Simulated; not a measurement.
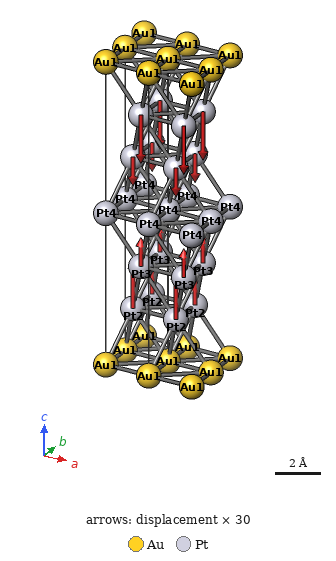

A relaxation of crystalline Pt₅Au (set up in P-3m1). The starting structure is drawn; red arrows show the displacements (the part carried along by the change of the cell is left out), magnified 30 times.

Style: ball-and-stick. Shown: the cell of the calculation, repeated 2 × 2 × 1 with one cell outlined, slightly off an axis.

Case: superlattice of 1 and 5 planes along [1 1 1].

All numbers below come from DFT PBE, scalar-relativistic, plane waves, PAW. Set-up: plane-wave cutoff 420 eV; k-point mesh 12 × 12 × 4; occupations gaussian; smearing width 0.1 eV; no spin polarisation; cell and atoms relaxed; force threshold 0.01 eV/Å; at most 45 steps.

> Which element moves most?

Platinum: up to 0.075 Å, against 0.000 Å for gold.

> What did the optimiser do to the structure, and how much energy did it gain?

After 4 accepted moves (6 points after the start) the energy has fallen by 8.0 meV per atom. The largest force component goes from 0.54 to 0.00036 eV/Å. Pressure: −0.67 GPa at the start and 0.00 GPa at the end. The line search rejected the trial step at point 1 of the run, counted from 0. At 1 point the geometry stayed and the basis and grid were re-selected for the new cell (energy shift of less than 0.05 meV per atom at most each time). The largest moves relative to the cell, 0.075 Å, are those of Pt atoms. Au stays in place. The drawn cell changes as follows: a = b 2.829 → 2.814 Å (−0.5 %), c 13.861 → 13.994 Å (+1.0 %); the volume changes by −0.1 %. Near-neighbour distances that change, for instance: Au–Pt 2.829 → 2.904 Å, Au–Au 2.829 → 2.814 Å, Pt–Pt 2.829 → 2.814 Å. The space group stays P-3m1 (No. 164).

Run time: the PBE cell relaxation behind this (6 atoms in its input) took 39 s (wall time) on 2 threads of Intel Xeon 6975P-C (Granite Rapids), with a peak memory of 0.69 GiB. The command was `dft run input.yaml --threads 2 --pin off --max-ram 5120MiB --backend cpu --events-out ev --progress --plain --runs-dir out`. The host was shared with other jobs. The program was a development build.
